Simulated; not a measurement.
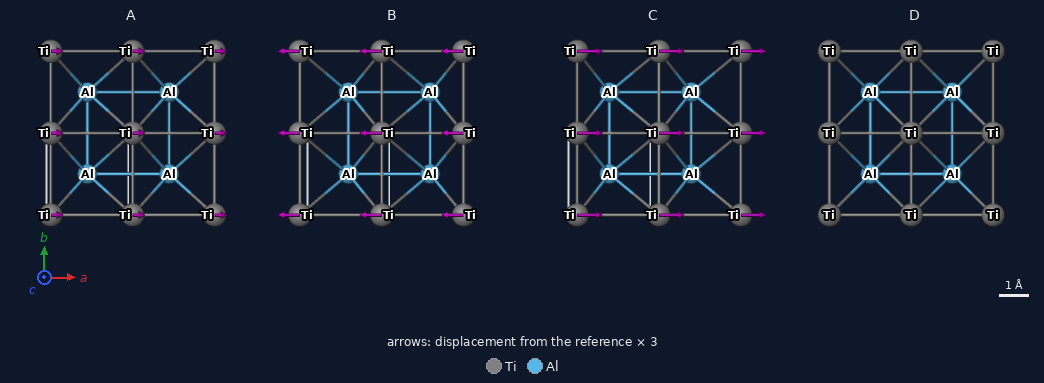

Solid TiAl (P4/mmm): the whole Ti sublattice is shifted rigidly, towards the nearest copy of atom 1 (Ti) at 2.837 Å, all else fixed. Style: ball-and-stick. Shown: the cell of the calculation, repeated 2 × 2 × 2 with one cell outlined, along the c axis. Purple arrows: displacements from the reference.

All numbers below come from DFT PBE, scalar-relativistic, plane waves, PAW. (plane-wave cutoff 420 eV; k-point mesh 16 × 16 × 12; occupations gaussian; smearing width 0.15 eV; no spin polarisation). Energies (free energies at the smearing named) are counted from the cell as listed in its source, which wasn't relaxed.

Order these geometries by energy, lowest first.

Lowest first: D (the displacement 0.00 Å, 0.0 meV/cell), A (the displacement −0.15 Å, 48.7 meV/cell), B (the displacement 0.2625 Å, 147.2 meV/cell), C (the displacement −0.30 Å, 191.1 meV/cell). Over the whole scan: the lowest computed point lies at the displacement 0.00 Å (0.0 meV/cell). At the ends of the scan the energy is 191.1 meV/cell (−0.30 Å) and 191.1 meV/cell (0.30 Å). A fit over the points gives a curvature at zero of about 4.3 eV/Å² per cell. The well is symmetric. At the highest point the shortest interatomic distance is 2.72 Å, against 2.84 Å in the reference. The distortion takes the space group from P4/mmm to Pmm2.

Timing: 8 of the runs behind this (PBE single point; inputs of 2 atoms) needed 11 to 17 s of wall time each (median 11 s), on one thread of Intel Xeon Platinum 8259CL (Skylake/Cascade Lake), where recorded. Launch command of the longest: `dft run input.yaml --threads 1 --pin off --max-ram 2560MiB --backend cpu --events-out ev --progress --plain --runs-dir out`. Some hosts were shared, so the times are rough. The program was a development build.
